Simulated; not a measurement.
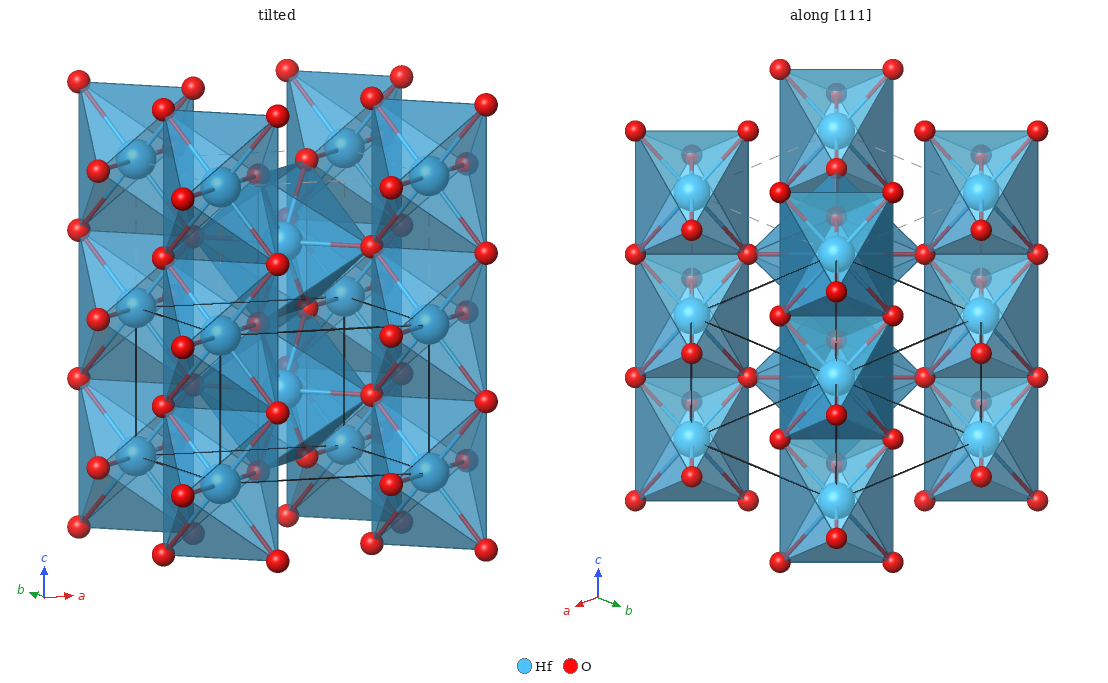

We look at a polyhedral model of the crystal slightly off an axis and along [111]. The structure is repeated 1×1×2 times; solid lines mark one conventional unit cell. A few atoms beyond the faces are included. Cell: a = 4.838 Å, b = 4.838 Å, c = 3.220 Å, α = 90.00°, β = 90.00°, γ = 90.00°.

Description:

The material is HfO2. The space group is P4_2/mnm (No. 136); the lattice is primitive tetragonal. This arrangement goes by the name rutile. Counting shared atoms by their share gives 2 Hf, 4 O, or 6 atoms. The polyhedra are HfO6 octahedra; they share corners and edges. The neighbours of Hf are six O in a distorted octahedral arrangement at about 2.1 Å. About every O there are three Hf at about 2.1 Å. Not all metal-metal contacts are counted. The bonds build a three-dimensional framework.

The model was built from a structure listed in the Materials Project. The structure drawn was relaxed with the program, DFT r2SCAN, scalar-relativistic, plane waves, PAW.

Timing: a run of the r2SCAN cell relaxation behind this (6 atoms in its input) took 70 s on 2 threads of Arm Neoverse V1, with a peak memory of 0.6 GiB. The host was shared, so the time is rough. The program was a development build.
